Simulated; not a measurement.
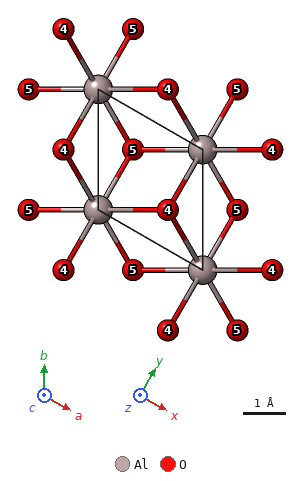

A scan of crystalline Al2O3 (P-6m2): the cell is strained equally along x and y and separately along z, with the atoms kept at their fractional coordinates. x, y and z are the Cartesian axes of the input. The picture shows the reference cell. The picture is a ball-and-stick view of the cell of the calculation, repeated 1 × 1 × 1 with one cell outlined, seen along the c axis.

Theory: DFT r2SCAN, scalar-relativistic, plane waves, PAW. Settings: plane-wave cutoff 500 eV; k-point mesh 12 × 12 × 4; occupations gaussian; smearing width 0.05 eV; no spin polarisation. Energies (free energies at the smearing named) are counted from the cell as listed in its source, which wasn't relaxed.

Input file:
```yaml
crystal:
  lattice:
    - [2.8843249483, 0.0, 0.0]
    - [-1.4421624742, 2.497898678, 0.0]
    - [0.0, 0.0, 9.33675446]
  atoms:
    - { symbol: Al, position: [0.0, 0.0, 0.14999233] }
    - { symbol: Al, position: [0.0, 0.0, 0.85000767] }
    - { symbol: O, position: [0.3333333333, 0.6666666667, 0.22231692] }
    - { symbol: O, position: [0.6666666667, 0.3333333333, 0.0] }
    - { symbol: O, position: [0.3333333333, 0.6666666667, 0.77768308] }
basis:
  ecutwfc: 500
kpoints:
  mp_grid: { grid: [12, 12, 4] }
hamiltonian:
  xc: r2scan
scf:
  occupations: { method: gaussian, width: 0.05 }
output:
  forces: true
  stress: true
  eigenvalues: true
```

Command:
```bash
dft run input.yaml --threads 1 --pin off --max-ram 2560MiB --backend cpu --events-out ev --progress --plain --runs-dir out
```

### What energies does the calculation give on a grid with rows −0.030, −0.015, 0.000, 0.015, 0.030 and columns −0.030, −0.015, 0.000, 0.015, 0.030 (strain along x and y; strain along z)?

Rows: strain along x and y; columns: strain along z; values in meV/atom.

```csv
,−0.030,−0.015,0.000,0.015,0.030
−0.030,18.6,12.7,11.3,14.4,21.5
−0.015,−0.4,−4.5,−4.1,0.4,9.0
0.000,0.6,−1.8,0.0,5.9,15.5
0.015,19.4,18.5,21.6,28.6,39.2
0.030,54.3,54.6,58.8,66.7,78.2
```

In pairs of (strain along x and y; strain along z): the lowest computed point lies at (−0.015, −0.015) (−4.5 meV/atom), the highest at (0.030, 0.030) (78.2 meV/atom). The valley is tilted: raising the in-plane strain is made harder by raising the strain along z. Over the ranges scanned the energy rises more along the first axis, the in-plane strain. The pressure runs from −14.8 GPa at (0.030, 0.030) to 10.7 GPa at (−0.030, −0.030).

Limits of the set-up: without a dispersion correction the spacing of layers or molecules that only dispersion holds together is unreliable.

Run times: 24 of the runs behind this (r2SCAN single point; inputs of 5 atoms) took 6.2 to 20 s of wall time each (median 7.2 s), on one thread of Intel Xeon 6975P-C (Granite Rapids) or virtual AMD Turin (Zen 5). The hosts were shared, so the times are rough. The program was a development build.
